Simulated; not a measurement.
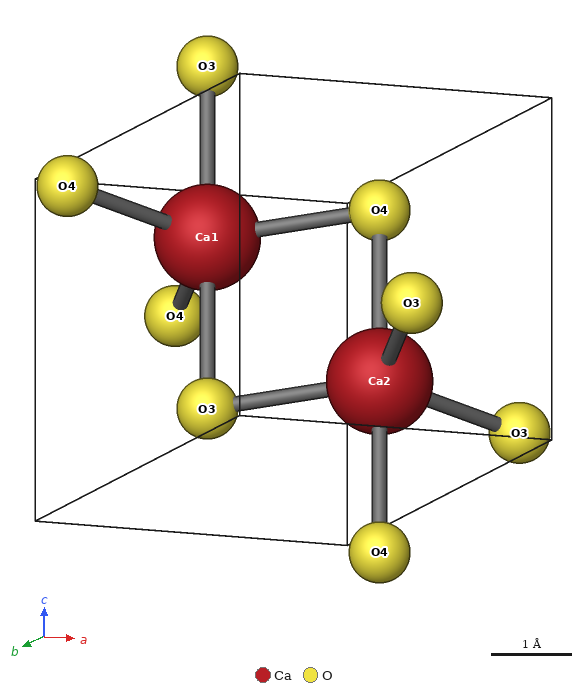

This is a symmetric starting cell of CaO. Style: ball-and-stick. Shown: the cell of the calculation, from a free direction.

Theory: DFT PBE, scalar-relativistic, plane waves, PAW. Set-up: plane-wave cutoff 420 eV; k-point mesh 9 × 9 × 6; occupations gaussian; smearing width 0.02 eV; no spin polarisation.

Change: The cell is strained by −1.3 % along c and −2.8 % across it (volume −6.6 %), the atoms keeping their fractional coordinates. No relaxation follows. The starting cell wasn't computed here and needn't be at equilibrium, so pressure and forces aren't due to the change alone.

Q: Predict the response.

A: Some distances before and after: Ca–O 2.305 → 2.241 Å, Ca–O 2.392 → 2.362 Å. The space group stays P6_3/mmc (No. 194). The pressure is 8.0 GPa (not all of it need come from the change, since the unchanged cell can be under pressure at this level too). The principal stresses (compression positive) are 7.0 GPa along c and 8.5 GPa across it. All forces vanish by symmetry.

Drawn alike, the variant:

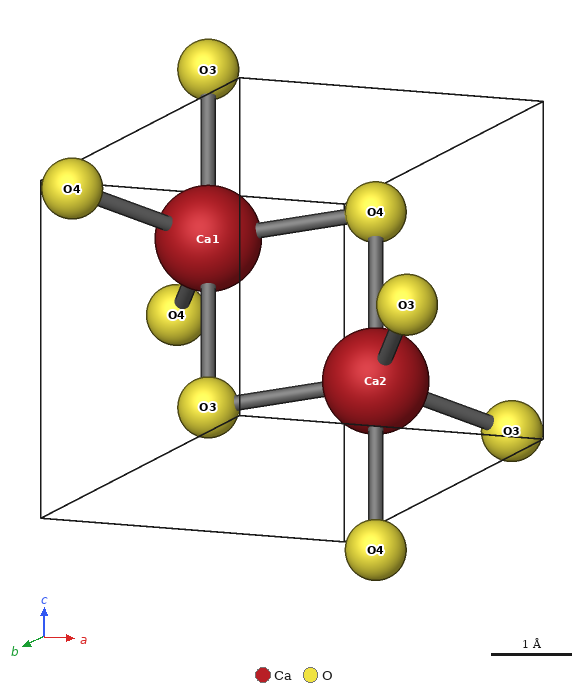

The PBE single point behind this (4 atoms in its input) took 9.1 s (wall time) on one thread (processor not recorded). Command: `dft run input.yaml --threads 1 --pin off --max-ram 1331MiB --backend cpu --events-out ev --progress --plain --runs-dir out`. The program was a development build.
